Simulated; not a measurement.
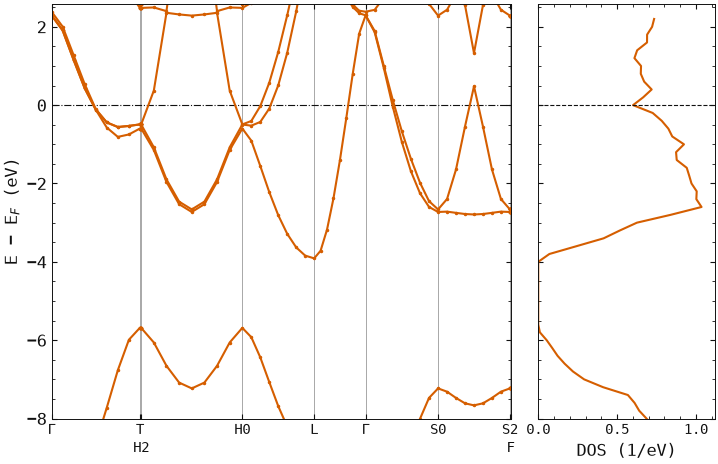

Band structure and density of states. Energies are counted from the Fermi level. The path runs straight from each named point to the next.

### Which of these calculations gave it?
A. AgCl, space group Fm-3m, 2 atoms in the cell; PBE
B. GdZn, space group Pm-3m, 2 atoms in the cell; r2SCAN
C. LiPb, space group R-3m, 2 atoms in the cell; PBE
D. BN, space group F-43m (No. 216), 2 atoms in the cell; PBE

C. A metal: 3 bands cross the Fermi level along this path. Bands cross the Fermi level on Γ–T, H2–H0, H0–L, L–Γ, Γ–S0 and S0–S2, and not on T–H2 and S2–F. A rhombohedral lattice: the path Γ–T–H2–H0–L–Γ–S0–S2–F runs through the special points of its Brillouin zone.

DFT, PBE, all-electron LAPW, scalar-relativistic, no spin polarisation, 10×10×10 k mesh, Fermi-Dirac smearing of 0.03 eV.

Spin-orbit coupling is left out, which matters for Pb.

Time and hardware: 4 timed runs behind this (inputs of 2 atoms) took 5.8 to 40 s of wall time each, on one thread (processor not recorded). The program was a development build.
